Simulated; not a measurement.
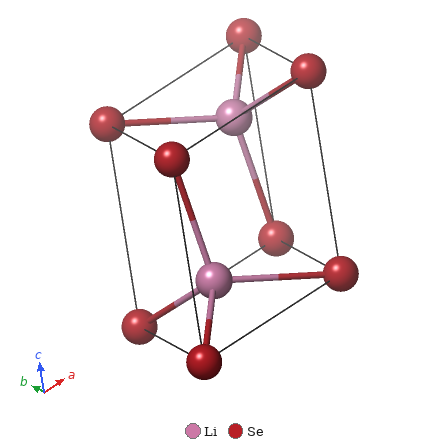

System: Li₂Se, space group Fm-3m (No. 225). The picture shows the cell.

Structure:
```
CELL_PARAMETERS angstrom
0.00000 3.00250 3.00250
3.00250 0.00000 3.00250
3.00250 3.00250 0.00000
ATOMIC_POSITIONS crystal
Li 0.25000 0.25000 0.25000
Li 0.75000 0.75000 0.75000
Se 0.00000 0.00000 0.00000
```

Method: biaxial strain in the xy plane and strain along z of a crystal, fractional coordinates fixed, by plane-wave density functional theory with PAW datasets, free energies less that of the undisturbed cell, pressure positive in compression. Level: PBEsol, no spin polarisation.

- wave cutoff: 420 eV
- k mesh: 8×8×8
- occupations: Gaussian
- smearing width: 0.05 eV
- k shift: (0, 0, 0) (mesh steps)
- start: as given

What does the calculation give for the map of the energy change and pressure over strain zz and strain xx = yy? The grid: strain zz −0.05, −0.025, 0, 0.025, 0.05 ; strain xx = yy −0.05, −0.025, 0, 0.025, 0.05.

At the origin a neighbouring grid point lies 0.50 meV/atom lower, so the given structure isn't at the minimum of this landscape. The energy change is least, −0.50 meV/atom, at strain zz of −0.025 and strain xx = yy of 0, and largest, 51.84 meV/atom, at strain zz of 0.05 and strain xx = yy of 0.05. Near the origin the softest direction lies along strain zz, turned by about 17° so that strain xx = yy takes the opposite sign; the curvature across the valley is 3.1 times that along it. The pressure is least, −4.40 GPa, at strain zz of 0.05 and strain xx = yy of 0.05, and largest, 5.53 GPa, at strain zz of −0.05 and strain xx = yy of −0.05.

Energy change (meV/atom); rows strain xx = yy, columns strain zz:
```tsv
	-0.05	-0.025	0	0.025	0.05
-0.05	30.10	19.01	13.60	13.47	18.30
-0.025	9.83	2.45	0.29	2.98	10.22
0	3.81	-0.50	0.00	5.00	14.20
0.025	10.11	8.29	10.96	17.81	28.55
0.05	27.07	27.24	31.62	39.91	51.84
```

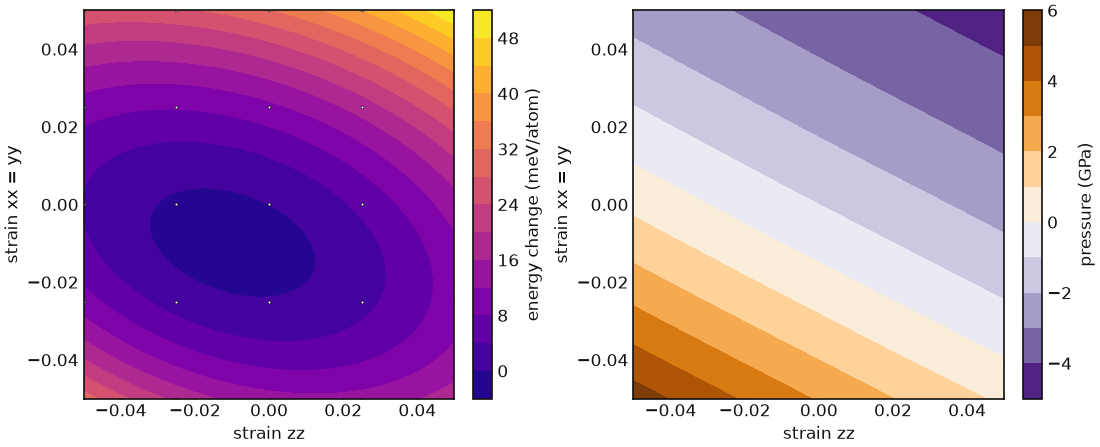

Limits of the calculation: reference crystal is not relaxed.

Timing: 25 of the runs behind this (PBEsol single point; inputs of 3 atoms) took 0.91 to 1.9 s of wall time each (median 1.7 s), on one thread (processor not recorded). The program was a development build.
